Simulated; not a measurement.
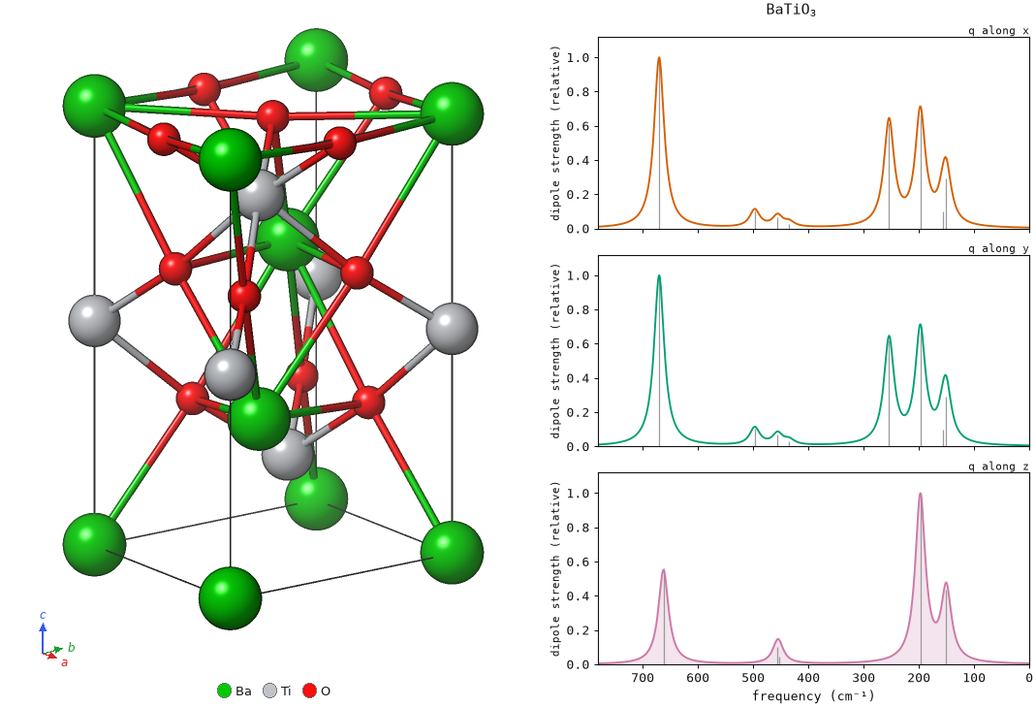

Plotted: polar optical modes, transverse and longitudinal, for each direction of approach to the zone centre for BaTiO₃, space group R3m (No. 160). Lines are broadened by Lorentzians of 22 cm⁻¹ full width; each panel is scaled to its strongest line. The conventional cell is drawn beside the plot.

Structure:
```xyz
5
Lattice="2.8604 1.6514 2.3461 -2.8604 1.6514 2.3461 0.0000 -3.3029 2.3461" Properties=species:S:1:pos:R:3 pbc="T T T"
Ba    0.0000    0.0000    0.0189
Ti    0.0000    0.0000    3.6092
O     0.0000   -1.6258    4.6058
O    -1.4080    0.8129    4.6058
O     1.4080    0.8129    4.6058
```

Method: optical phonons of an insulator on the approach to the zone centre along x, y and z with the field of polar modes, imaginary frequencies are negative; plane waves with PAW datasets. Level: PBE+U, no spin polarisation. Hubbard U_eff: Ti d 4 eV.

wave cutoff 420 eV; k mesh 6×6×6; occupations fixed; pressure 0 GPa.

Q: Where do the polar lines stronger than 2 % of the strongest lie for each direction?

A: Along x the polar lines lie at 150.5, 156.1, 197.5, 254.1, 434.6, 455.8, 497.2, 670.3 cm⁻¹; along y the polar lines lie at 150.5, 156.1, 197.5, 254.1, 434.6, 455.8, 497.2, 670.3 cm⁻¹; along z the polar lines lie at 150.5, 197.5, 453.5, 455.8, 662.5 cm⁻¹.

The computed values:

```csv
at,frequency (cm⁻¹),degeneracy,dipole strength ((D/Å)²/amu)
x,150.5,1,19.8
x,156.1,1,6.65
x,165.7,1,0.026
x,197.5,1,45.6
x,254.1,1,42
x,268.9,1,0
x,280.9,1,0
x,280.9,1,0.016
x,434.6,1,1.98
x,455.8,1,4.66
x,497.2,1,7.05
x,670.3,1,68.1
y,150.5,1,19.8
y,156.1,1,6.65
y,165.7,1,0.026
y,197.5,1,45.6
y,254.1,1,42
y,268.9,1,0
y,280.9,1,0
y,280.9,1,0.016
y,434.6,1,1.98
y,455.8,1,4.66
y,497.2,1,7.05
y,670.3,1,68.1
z,150.5,2,39.7
z,170.8,1,0.084
z,197.5,2,91.2
z,268.9,1,0
z,280.9,2,0.032
z,453.5,1,4.26
z,455.8,2,9.32
z,662.5,1,51.4
```

Timing: a run of the PBE+U phonon calculation behind this needed 4.6 min on 2 threads of Arm Neoverse V1, with a peak memory of 1.3 GiB. Command: `dft run input.yaml --threads 2 --pin off --max-ram 7168MiB --backend cpu --events-out ev --progress --plain --runs-dir out`. The host was shared, and the program was a development build.
